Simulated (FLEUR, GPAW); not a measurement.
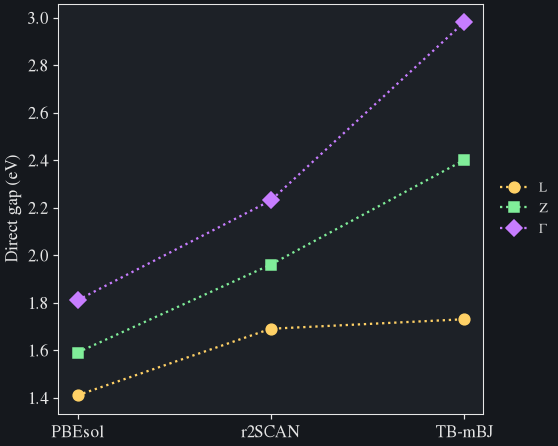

Direct gap at each named k point, by several methods on one cell of TaCuN2, space group R-3m, 4 atoms in the primitive cell; a = 3.136 Å, c = 17.438 Å (hexagonal axes). All runs are without spin-orbit coupling and carry no moments. In reduced coordinates of the cell that was run, L is (0.5, 0, 0) and Z is (0.5, 0.5, 0.5). The smallest gap is indirect or lies off these points.

**How do the methods rank at L?**

From low to high: PBEsol 1.41, r2SCAN 1.69, TB-mBJ 1.73 eV. Too close to rank are r2SCAN against TB-mBJ (different programs, potentials, meshes and cutoffs).

| method | program | L (eV) | Z (eV) | Γ (eV) |
| --- | --- | --- | --- | --- |
| PBEsol | FLEUR | 1.41 | 1.59 | 1.81 |
| r2SCAN | FLEUR | 1.69 | 1.96 | 2.23 |
| TB-mBJ | GPAW | 1.73 | 2.40 | 2.98 |

Settings. PBEsol: all-electron, 10×10×10 k mesh, Fermi-Dirac smearing of 0.05 eV (FLEUR MaX-R8.1 (later development tree)). r2SCAN: all-electron, 10×10×10 k mesh, Fermi-Dirac smearing of 0.05 eV (FLEUR). TB-mBJ: GPAW PAW data sets for LDA (gpaw-data 1.2.1), 8×8×8 k mesh, 800 eV cutoff, Fermi-Dirac smearing of 0.05 eV (GPAW 26.7.0).

These are three of the 5 methods that were run on this cell. The runs come from different programs and meshes, which adds differences of its own. Spin-orbit coupling is left out, which matters for Ta. LDA, GGA and most meta-GGA functionals understate gaps. PBEsol: forces of over 1 eV/Å show positions far from the minimum, so gaps and moduli don't describe the material at rest. r2SCAN: the meta-GGA is that of a development version, with a GGA for the radial functions and cores and without core tails. TB-mBJ: the PAW data sets were made with another functional. TB-mBJ: this is a model potential built to give gaps, with no total energy. Over all k points computed the smallest gap is 0.93 eV in PBEsol (mesh alone), 1.25 eV in r2SCAN and 1.59 eV in TB-mBJ (mesh alone).

Wall times with 4 atoms in the input: TB-mBJ single point in GPAW, 9.1 min on 4 MPI ranks of Arm Neoverse V1. Each time covers all that its run computed. The hosts were shared with other jobs, which can slow a run.
